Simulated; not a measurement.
**Geometry relaxation of Mo₁₆HS₃₂ (part 3 of 3)**

The same run, continued: Mo₁₆HS₃₂ (defect cell, 49 atoms in the cell); DFT PBE, scalar-relativistic, plane waves, PAW, spin-polarised; cutoff 420 eV, 1×1×1 k-mesh, Gaussian smearing of 0.05 eV, collinear spins. The structure derives from a Materials Project entry.

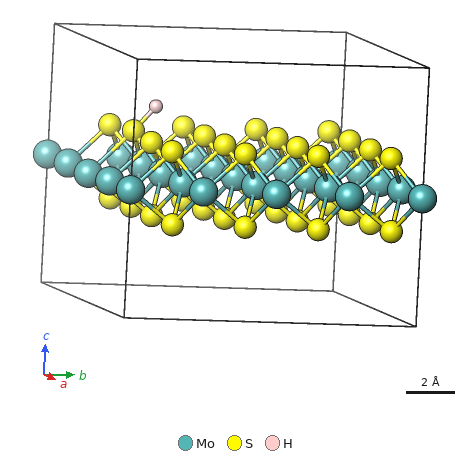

Figure 1. The geometry at step 4 of the log (ball-and-stick view of the cell of the calculation, with the vacuum cut short, seen slightly off an axis).

Trajectory as extended XYZ (Å, eV, eV/Å), 4 of the 6 frames kept, from step=1 to step=6:
```
49
Lattice="6.3683 11.0301 0.0000 12.7365 0.0000 0.0000 1.5921 2.7575 -17.3346" Properties=species:S:1:pos:R:3:forces:R:3 step=1 energy=-108219.90370
Mo    9.5524    5.5151    0.0000    0.1282   0.1429   0.2095
Mo   11.1444    8.2726    0.0000    0.0022   0.0131  -0.0186
Mo    7.9603    8.2726    0.0000    0.0274  -0.0061  -0.0106
Mo    0.0000    0.0000    0.0000   -0.0130   0.0068  -0.0035
Mo    1.5921    2.7575    0.0000    0.0163   0.0290  -0.0210
Mo    3.1841    5.5151    0.0000   -0.4018   0.2082   0.7227
Mo    4.7762    8.2726    0.0000   -0.0193  -0.0263  -0.0191
Mo   11.1444    2.7575    0.0000   -0.0137  -0.0007  -0.0083
Mo   12.7365    5.5151    0.0000   -0.0945   0.0102   0.0334
Mo   14.3286    8.2726    0.0000   -0.0521   0.0711   0.0360
Mo    6.3683    0.0000    0.0000    0.0249  -0.0134  -0.0311
Mo    7.9603    2.7575    0.0000   -0.0989   0.0986  -0.1555
Mo    3.1841    0.0000    0.0000    0.0248  -0.0097  -0.0259
Mo    4.7762    2.7575    0.0000    0.2323   0.0346  -0.4349
Mo    6.3683    5.5151    0.0000   -0.4228  -0.0505  -0.1021
Mo    9.5524    0.0000    0.0000   -0.0065   0.0021  -0.0094
S    11.1444   10.1110  -15.7833   -0.0047   0.0048   0.1917
S    12.7365   12.8685  -15.7833   -0.0022   0.0076   0.1937
S     9.5524   12.8685  -15.7833    0.0010  -0.0005   0.1780
S    14.3286    4.5959  -15.7833    0.0012   0.0013   0.1856
S    15.9206    7.3534  -15.7833    0.0434   0.0380   0.1670
S    17.5127   10.1110  -15.7833   -0.0126  -0.0543   0.1597
S    19.1048   12.8685  -15.7833   -0.0010  -0.0014   0.1918
S    12.7365    7.3534  -15.7833    0.0096   0.0003   0.1834
S    14.3286   10.1110  -15.7833    0.0230  -0.0122   0.1863
S    15.9206   12.8685  -15.7833   -0.0140  -0.0030   0.1784
S     7.9603    4.5959  -15.7833   -0.0244   0.0153   0.1576
S     9.5524    7.3534  -15.7833   -0.0277   0.0108   0.2599
S     4.7762    4.5959  -15.7833   -0.0240  -0.0002   0.2143
S     6.3683    7.3534  -15.7833   -0.0478  -0.0008   0.1210
S     7.9603   10.1110  -15.7833   -0.0054   0.0326   0.2235
S    11.1444    4.5959  -15.7833   -0.0149   0.0065   0.1877
S    11.1444   10.1110   -1.5513    0.0014  -0.0151  -0.1801
S     6.3740    1.8292   -1.5770   -0.0671   0.1577   0.1486
S     3.1841    1.8384   -1.5513   -0.0688  -0.0608  -0.1820
S    14.3286    4.5959   -1.5513   -0.1070  -0.0377  -0.2584
S    15.9206    7.3534   -1.5513   -0.0108   0.0997  -0.2555
S    17.5127   10.1110   -1.5513    0.0050   0.0004  -0.1918
S    12.7365    1.8384   -1.5513    0.0022  -0.0047  -0.1857
S    12.7365    7.3534   -1.5513    0.0038  -0.0018  -0.1848
S    14.3286   10.1110   -1.5513    0.0232  -0.0249  -0.2027
S     9.5524    1.8384   -1.5513   -0.0052   0.0288  -0.1981
S     7.9428    4.6422   -1.5218    0.1721  -0.5384  -0.6419
S     9.5524    7.3534   -1.5513    0.0242   0.0165  -0.1917
S     4.7725    4.5755   -1.6045    1.1306  -0.4499  -0.8747
S     6.3683    7.3534   -1.5513   -0.0120   0.0964  -0.2013
S     7.9603   10.1110   -1.5513    0.0024  -0.0003  -0.1659
S    11.1444    4.5959   -1.5513    0.0079  -0.0149  -0.2246
H     5.5369    4.1355   -2.9236   -0.3346   0.1943   0.8503
49
Lattice="6.3683 11.0301 0.0000 12.7365 0.0000 0.0000 1.5921 2.7575 -17.3346" Properties=species:S:1:pos:R:3:forces:R:3 step=3 energy=-108220.16419
Mo    9.5501    5.5164   -0.0005   -0.0052  -0.0028  -0.0329
Mo   11.1381    8.2756    0.0008   -0.0155   0.0084  -0.0092
Mo    7.9566    8.2746   -0.0074   -0.0122  -0.0058   0.0039
Mo   -0.0064    0.0037   -0.0041   -0.0038  -0.0008   0.0031
Mo    1.5858    2.7666   -0.0042    0.0190  -0.0079  -0.0176
Mo    3.1591    5.5295    0.0298   -0.2027   0.1126   0.2557
Mo    4.7653    8.2726   -0.0040    0.0150  -0.0101  -0.0148
Mo   11.1377    2.7615   -0.0023    0.0037   0.0083  -0.0028
Mo   12.7220    5.5195    0.0064    0.0233  -0.0131  -0.0035
Mo   14.3175    8.2816    0.0065    0.0228  -0.0195  -0.0001
Mo    6.3674   -0.0017   -0.0015   -0.0143   0.0346  -0.0402
Mo    7.9570    2.7602   -0.0104    0.0281  -0.0269   0.0502
Mo    3.1804    0.0022   -0.0078    0.0059   0.0048   0.0089
Mo    4.7810    2.7523   -0.0230    0.0236  -0.0395  -0.1262
Mo    6.3772    5.5117   -0.0226    0.0207   0.0124  -0.1129
Mo    9.5451    0.0033   -0.0028    0.0052  -0.0017  -0.0040
S    11.1353   10.1145  -15.7745   -0.0031  -0.0033  -0.0064
S    12.7300   12.8745  -15.7753   -0.0068   0.0013  -0.0046
S     9.5481   12.8711  -15.7804   -0.0020   0.0018  -0.0135
S    14.3237    4.5999  -15.7771    0.0042  -0.0038  -0.0119
S    15.9042    7.3579  -15.7621    0.0188  -0.0080  -0.0074
S    17.5009   10.1221  -15.7613    0.0148  -0.0096  -0.0118
S    19.0986   12.8706  -15.7775    0.0060  -0.0043  -0.0129
S    12.7242    7.3546  -15.7689    0.0090   0.0009  -0.0264
S    14.3179   10.1163  -15.7664    0.0097  -0.0036  -0.0149
S    15.9141   12.8771  -15.7693    0.0024  -0.0068  -0.0217
S     7.9541    4.5998  -15.7825   -0.0151   0.0183  -0.0004
S     9.5455    7.3555  -15.7787   -0.0254   0.0064  -0.0261
S     4.7719    4.6006  -15.7850    0.0156   0.0131  -0.0016
S     6.3712    7.3513  -15.8083   -0.0430   0.0299   0.0760
S     7.9543   10.1117  -15.7848   -0.0032  -0.0228  -0.0048
S    11.1369    4.6002  -15.7755   -0.0054  -0.0009  -0.0252
S    11.1426   10.1085   -1.5646    0.0028   0.0096   0.0136
S     6.3731    1.8309   -1.5758   -0.0066  -0.0397   0.0706
S     3.1696    1.8354   -1.5716   -0.0133   0.0164   0.0161
S    14.3194    4.6074   -1.5571    0.0153   0.0000   0.0088
S    15.9059    7.3552   -1.5570    0.0110  -0.0155   0.0075
S    17.5056   10.1125   -1.5641   -0.0014   0.0086   0.0092
S    12.7310    1.8436   -1.5643   -0.0087  -0.0027   0.0091
S    12.7293    7.3565   -1.5567    0.0037   0.0010   0.0200
S    14.3265   10.1084   -1.5656   -0.0062   0.0048   0.0255
S     9.5503    1.8405   -1.5681    0.0057  -0.0151   0.0219
S     7.9697    4.5944   -1.5776    0.0233   0.0305   0.0876
S     9.5526    7.3556   -1.5644   -0.0065  -0.0070   0.0152
S     4.8610    4.5482   -1.6592    0.1602  -0.1001  -0.2937
S     6.3634    7.3659   -1.5712   -0.0137   0.0096   0.0194
S     7.9548   10.1139   -1.5659   -0.0034   0.0014   0.0077
S    11.1418    4.5989   -1.5648    0.0114   0.0022   0.0286
H     5.7107    4.0594   -2.7036   -0.0642   0.0347   0.0902
49
Lattice="6.3683 11.0301 0.0000 12.7365 0.0000 0.0000 1.5921 2.7575 -17.3346" Properties=species:S:1:pos:R:3:forces:R:3 step=4 energy=-108220.18017
Mo    9.5507    5.5175   -0.0003   -0.0077  -0.0083  -0.0123
Mo   11.1360    8.2772    0.0025    0.0010   0.0000   0.0001
Mo    7.9542    8.2740   -0.0107   -0.0037  -0.0041   0.0078
Mo   -0.0070    0.0039   -0.0045    0.0037  -0.0037  -0.0008
Mo    1.5865    2.7673   -0.0042    0.0087  -0.0013  -0.0046
Mo    3.1475    5.5361    0.0520   -0.0793   0.0449   0.0363
Mo    4.7648    8.2720   -0.0041    0.0074  -0.0060  -0.0057
Mo   11.1389    2.7616    0.0008   -0.0073  -0.0001   0.0005
Mo   12.7222    5.5193    0.0135    0.0239  -0.0140  -0.0068
Mo   14.3177    8.2825    0.0135    0.0213  -0.0161  -0.0063
Mo    6.3655   -0.0005   -0.0005   -0.0018   0.0141  -0.0108
Mo    7.9595    2.7579   -0.0066    0.0058  -0.0056  -0.0082
Mo    3.1797    0.0044   -0.0108    0.0019   0.0033   0.0088
Mo    4.7822    2.7564   -0.0429   -0.0131  -0.0622   0.0815
Mo    6.3723    5.5098   -0.0424    0.0408   0.0431   0.0726
Mo    9.5457    0.0024    0.0007   -0.0010   0.0074   0.0003
S    11.1318   10.1153  -15.7750   -0.0085   0.0033   0.0000
S    12.7266   12.8770  -15.7752   -0.0084   0.0055   0.0003
S     9.5480   12.8710  -15.7837    0.0010  -0.0008  -0.0024
S    14.3261    4.5983  -15.7770    0.0018  -0.0003   0.0015
S    15.8985    7.3522  -15.7500    0.0004  -0.0008   0.0031
S    17.5027   10.1303  -15.7498   -0.0005   0.0000   0.0025
S    19.1012   12.8690  -15.7771    0.0022  -0.0013   0.0019
S    12.7217    7.3548  -15.7667    0.0017   0.0002  -0.0002
S    14.3160   10.1178  -15.7624   -0.0051   0.0049   0.0024
S    15.9119   12.8802  -15.7668    0.0011  -0.0014   0.0009
S     7.9470    4.6060  -15.7866   -0.0136   0.0100  -0.0157
S     9.5368    7.3592  -15.7862   -0.0150   0.0079  -0.0145
S     4.7782    4.6054  -15.7930    0.0246   0.0092  -0.0122
S     6.3711    7.3515  -15.8145   -0.0052   0.0027  -0.0036
S     7.9530   10.1041  -15.7928    0.0044  -0.0259  -0.0117
S    11.1378    4.5995  -15.7726   -0.0015   0.0001  -0.0010
S    11.1425   10.1092   -1.5641    0.0030  -0.0014  -0.0034
S     6.3803    1.8237   -1.5748    0.0041  -0.0120   0.0079
S     3.1646    1.8367   -1.5781   -0.0061   0.0019   0.0014
S    14.3226    4.6118   -1.5479    0.0132   0.0134   0.0128
S    15.9038    7.3503   -1.5479   -0.0048  -0.0191   0.0128
S    17.5037   10.1131   -1.5629   -0.0013   0.0028  -0.0023
S    12.7298    1.8448   -1.5630   -0.0028   0.0002  -0.0020
S    12.7305    7.3565   -1.5493    0.0016   0.0003   0.0033
S    14.3264   10.1066   -1.5596   -0.0050   0.0032   0.0039
S     9.5529    1.8379   -1.5635    0.0021  -0.0025   0.0011
S     7.9787    4.5924   -1.5749    0.0132   0.0033   0.0097
S     9.5525    7.3556   -1.5640    0.0029  -0.0019  -0.0030
S     4.8699    4.5414   -1.6973   -0.0234   0.0159  -0.1100
S     6.3600    7.3704   -1.5780   -0.0053   0.0059   0.0040
S     7.9533   10.1148   -1.5673   -0.0033   0.0021  -0.0010
S    11.1465    4.5997   -1.5594   -0.0043   0.0029   0.0047
H     5.7294    4.0443   -2.7010    0.0362  -0.0198  -0.0436
49
Lattice="6.3683 11.0301 0.0000 12.7365 0.0000 0.0000 1.5921 2.7575 -17.3346" Properties=species:S:1:pos:R:3:forces:R:3 step=6 energy=-108220.18267
Mo    9.5502    5.5178    0.0001    0.0034   0.0029  -0.0013
Mo   11.1353    8.2776    0.0044    0.0009   0.0001   0.0005
Mo    7.9531    8.2739   -0.0106    0.0051   0.0018  -0.0010
Mo   -0.0070    0.0038   -0.0034   -0.0016   0.0007   0.0003
Mo    1.5877    2.7679   -0.0030   -0.0030   0.0048  -0.0023
Mo    3.1402    5.5403    0.0583    0.0106  -0.0075  -0.0041
Mo    4.7648    8.2708   -0.0030   -0.0058   0.0011  -0.0018
Mo   11.1383    2.7617    0.0027    0.0000   0.0007   0.0006
Mo   12.7236    5.5183    0.0169   -0.0152   0.0001   0.0015
Mo   14.3190    8.2819    0.0169   -0.0071   0.0122   0.0017
Mo    6.3644    0.0003    0.0001    0.0015  -0.0068  -0.0010
Mo    7.9590    2.7580   -0.0082    0.0018  -0.0013   0.0016
Mo    3.1791    0.0052   -0.0106    0.0015  -0.0060  -0.0012
Mo    4.7808    2.7564   -0.0465    0.0105   0.0009  -0.0225
Mo    6.3711    5.5113   -0.0466    0.0100  -0.0109  -0.0220
Mo    9.5454    0.0028    0.0027   -0.0002   0.0001   0.0004
S    11.1294   10.1157  -15.7742    0.0025  -0.0016   0.0001
S    12.7246   12.8787  -15.7742    0.0021  -0.0014   0.0002
S     9.5480   12.8707  -15.7833   -0.0023   0.0013  -0.0001
S    14.3271    4.5982  -15.7758   -0.0020  -0.0010  -0.0004
S    15.8967    7.3505  -15.7440   -0.0042  -0.0007   0.0001
S    17.5029   10.1328  -15.7440   -0.0014   0.0041  -0.0001
S    19.1017   12.8683  -15.7758   -0.0002   0.0021  -0.0003
S    12.7204    7.3550  -15.7650   -0.0014  -0.0011   0.0005
S    14.3149   10.1186  -15.7597   -0.0003   0.0001  -0.0003
S    15.9109   12.8813  -15.7650    0.0002   0.0016   0.0005
S     7.9437    4.6093  -15.7894    0.0037   0.0008   0.0033
S     9.5322    7.3608  -15.7896    0.0013  -0.0035   0.0035
S     4.7825    4.6073  -15.7945   -0.0013  -0.0005   0.0034
S     6.3691    7.3526  -15.8207    0.0012  -0.0002   0.0018
S     7.9533   10.0994  -15.7944   -0.0003   0.0012   0.0031
S    11.1359    4.6006  -15.7716   -0.0004   0.0002  -0.0001
S    11.1422   10.1087   -1.5634    0.0011  -0.0004   0.0003
S     6.3807    1.8209   -1.5750    0.0046  -0.0087   0.0013
S     3.1626    1.8363   -1.5791   -0.0038  -0.0006   0.0009
S    14.3246    4.6143   -1.5440    0.0007  -0.0018   0.0008
S    15.9024    7.3473   -1.5441    0.0020   0.0005   0.0007
S    17.5028   10.1130   -1.5613   -0.0005   0.0003   0.0003
S    12.7295    1.8455   -1.5613   -0.0004   0.0001   0.0004
S    12.7313    7.3562   -1.5454    0.0005  -0.0003  -0.0006
S    14.3259   10.1058   -1.5565    0.0015   0.0006  -0.0021
S     9.5540    1.8372   -1.5626   -0.0003   0.0000  -0.0013
S     7.9815    4.5933   -1.5751    0.0087   0.0022   0.0037
S     9.5529    7.3560   -1.5634    0.0013  -0.0010   0.0002
S     4.8769    4.5374   -1.7251   -0.0251   0.0142   0.0082
S     6.3589    7.3727   -1.5791   -0.0016   0.0032   0.0006
S     7.9524   10.1152   -1.5669   -0.0010   0.0008   0.0011
S    11.1475    4.6003   -1.5565    0.0004  -0.0018  -0.0022
H     5.7479    4.0351   -2.7169    0.0022  -0.0018   0.0229
```

The run was set up as follows.

Input file:
```yaml
crystal:
  lattice:
    - [6.368252, 11.030136, 0.0]
    - [12.736504, 0.0, 0.0]
    - [1.592063, 2.757534, -17.3346]
  atoms:
    - { symbol: Mo, position: [0.5, 0.5, 0.0] }
    - { symbol: Mo, position: [0.75, 0.5, 0.0] }
    - { symbol: Mo, position: [0.75, 0.25, 0.0] }
    - { symbol: Mo, position: [0.0, 0.0, 0.0] }
    - { symbol: Mo, position: [0.25, 0.0, 0.0] }
    - { symbol: Mo, position: [0.5, 0.0, 0.0] }
    - { symbol: Mo, position: [0.75, 0.0, 0.0] }
    - { symbol: Mo, position: [0.25, 0.75, 0.0] }
    - { symbol: Mo, position: [0.5, 0.75, 0.0] }
    - { symbol: Mo, position: [0.75, 0.75, 0.0] }
    - { symbol: Mo, position: [0.0, 0.5, 0.0] }
    - { symbol: Mo, position: [0.25, 0.5, 0.0] }
    - { symbol: Mo, position: [0.0, 0.25, 0.0] }
    - { symbol: Mo, position: [0.25, 0.25, 0.0] }
    - { symbol: Mo, position: [0.5, 0.25, 0.0] }
    - { symbol: Mo, position: [0.0, 0.75, 0.0] }
    - { symbol: S, position: [0.68904, 0.416667, 0.910506] }
    - { symbol: S, position: [0.93904, 0.416667, 0.910506] }
    - { symbol: S, position: [0.93904, 0.166667, 0.910506] }
    - { symbol: S, position: [0.18904, 0.916667, 0.910506] }
    - { symbol: S, position: [0.43904, 0.916667, 0.910506] }
    - { symbol: S, position: [0.68904, 0.916667, 0.910506] }
    - { symbol: S, position: [0.93904, 0.916667, 0.910506] }
    - { symbol: S, position: [0.43904, 0.666667, 0.910506] }
    - { symbol: S, position: [0.68904, 0.666667, 0.910506] }
    - { symbol: S, position: [0.93904, 0.666667, 0.910506] }
    - { symbol: S, position: [0.18904, 0.416667, 0.910506] }
    - { symbol: S, position: [0.43904, 0.416667, 0.910506] }
    - { symbol: S, position: [0.18904, 0.166667, 0.910506] }
    - { symbol: S, position: [0.43904, 0.166667, 0.910506] }
    - { symbol: S, position: [0.68904, 0.166667, 0.910506] }
    - { symbol: S, position: [0.18904, 0.666667, 0.910506] }
    - { symbol: S, position: [0.894293, 0.416667, 0.089494] }
    - { symbol: S, position: [0.1430953638, 0.4175289016, 0.0909741668], spin: 0.5 }
    - { symbol: S, position: [0.144293, 0.166667, 0.089494] }
    - { symbol: S, position: [0.394293, 0.916667, 0.089494] }
    - { symbol: S, position: [0.644293, 0.916667, 0.089494] }
    - { symbol: S, position: [0.894293, 0.916667, 0.089494] }
    - { symbol: S, position: [0.144293, 0.916667, 0.089494] }
    - { symbol: S, position: [0.644293, 0.666667, 0.089494] }
    - { symbol: S, position: [0.894293, 0.666667, 0.089494] }
    - { symbol: S, position: [0.144293, 0.666667, 0.089494] }
    - { symbol: S, position: [0.3989185839, 0.4131943363, 0.0877886394], spin: 0.5 }
    - { symbol: S, position: [0.644293, 0.416667, 0.089494] }
    - { symbol: S, position: [0.3916783078, 0.1672974343, 0.0925596583], spin: 0.5 }
    - { symbol: S, position: [0.644293, 0.166667, 0.089494] }
    - { symbol: S, position: [0.894293, 0.166667, 0.089494] }
    - { symbol: S, position: [0.394293, 0.666667, 0.089494] }
    - { symbol: H, position: [0.3327674454, 0.2472594647, 0.1686557547], spin: 0.5 }
magnetization:
  spin_polarized: true
basis:
  ecutwfc: 420
  fft_grid_basis: typed
kpoints:
  mp_grid: { grid: [1, 1, 1] }
hamiltonian:
  xc: pbe
  pseudopotentials: { kind: paw }
scf:
  occupations: { method: gaussian, width: 0.05 }
output:
  forces: true
  stress: false
  eigenvalues: false
  bader: false
  write_density: false
  volumetric_format: npy
  populations: true
relax:
  adjacent_minimum: "off"
  max_steps: 30
  f_tol: 0.05
```

Launched with:
```bash
dft run input.yaml --threads 4 --pin off --max-ram 10240MiB --backend cpu --events-out ev --progress --plain --runs-dir out
```

Key numbers:

| quantity | value |
| --- | --- |
| outcome | converged |
| electrons treated | 417 |
| free energy | −108220.1827 eV |
| Fermi energy | 0.928 eV |
| net moment of the cell | 1.00 μB |
| integrated absolute moment | 1.24 μB |
| final volume | 2435.26 Å³ |
| largest force (length of the vector) at the end | 0.030 eV/Å |
| hardware | 4 threads of Arm Neoverse V1, 24 GiB of memory available, shared host |
| wall time | 4.7 min (CPU time 18 min) |
| peak memory | 3.7 GiB |

Notes:

The k-point mesh may be coarse for a cell of this size, so the results may not be converged.
